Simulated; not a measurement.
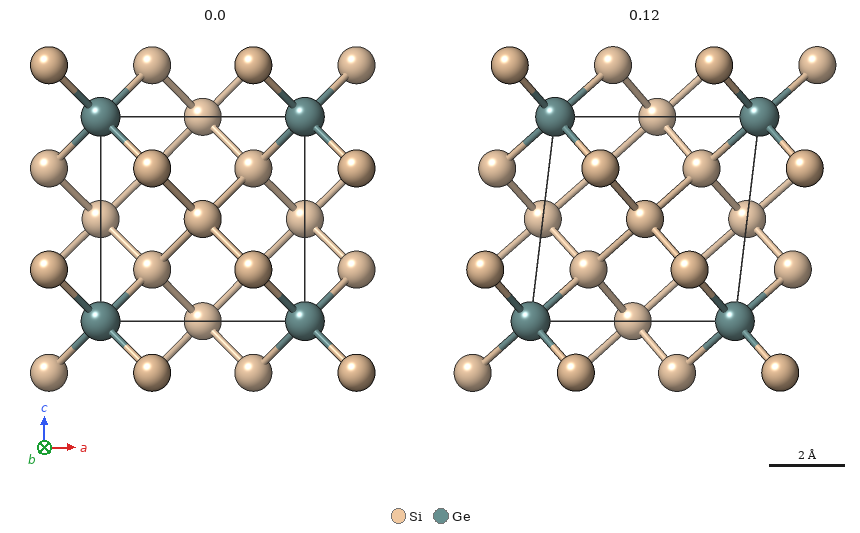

Crystalline Si7Ge (set up in P-43m), under shear of c along a (cell held, atoms relaxed), with energies (extrapolated to zero smearing) counted from the relaxed crystal, which is the row at zero. The picture shows the first and the last member. Style: ball-and-stick. Shown: the cell of the calculation, along the b axis.

Computed with an electronic-structure code: DFT r2SCAN, scalar-relativistic, plane waves, PAW. Settings: plane-wave cutoff 500 eV; k-point mesh 8 × 8 × 8; occupations gaussian; smearing width 0.02 eV; no spin polarisation; atoms relaxed in a fixed cell; force threshold 0.008 eV/Å.

| strain | energy (meV/atom) | a (Å) | c (Å) |
| --- | --- | --- | --- |
| 0.0 | 0.00 | 5.468 | 5.468 |
| 0.02 | 2.05 | 5.468 | 5.469 |
| 0.04 | 8.19 | 5.468 | 5.472 |
| 0.06 | 18.42 | 5.468 | 5.478 |
| 0.08 | ? | ? | ? |
| 0.12 | 72.52 | 5.468 | 5.507 |

One row is withheld. What does the calculation give there?

Answer. A parabola through three neighbouring rows (0.04, 0.06, 0.12) gives, with Lagrange weights, (−0.5000)(8.19) + (1.3333)(18.42) + (0.1667)(72.52) = 32.55 meV/atom. The calculation gives 32.69 meV/atom (a = 5.468 Å, c = 5.485 Å). The estimate is 0.14 meV/atom too low. From the first member to the last: Ge–Si 2.391 → 2.442 Å, Si–Si 2.360 → 2.410 Å, Si–Si 2.360 → 2.321 Å.

The whole series:

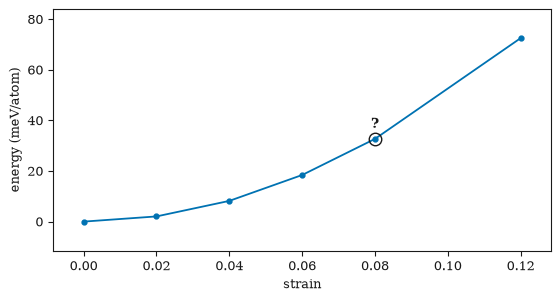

Whether another phase lies lower wasn't checked.

Wall time of the runs with 8 atoms in the input, where recorded: r2SCAN single point, 9.8 s on 2 threads of Intel Xeon Platinum 8488C (Sapphire Rapids); r2SCAN relaxation (5 runs), 4.4 to 5.3 min each on 2 threads of Arm Neoverse V1. Launch command: `dft run input.yaml --threads 2 --pin off --max-ram 5120MiB --backend cpu --events-out ev --progress --plain --runs-dir out`. This isn't a like-for-like benchmark. The hosts were shared with other jobs. The program was a development build.
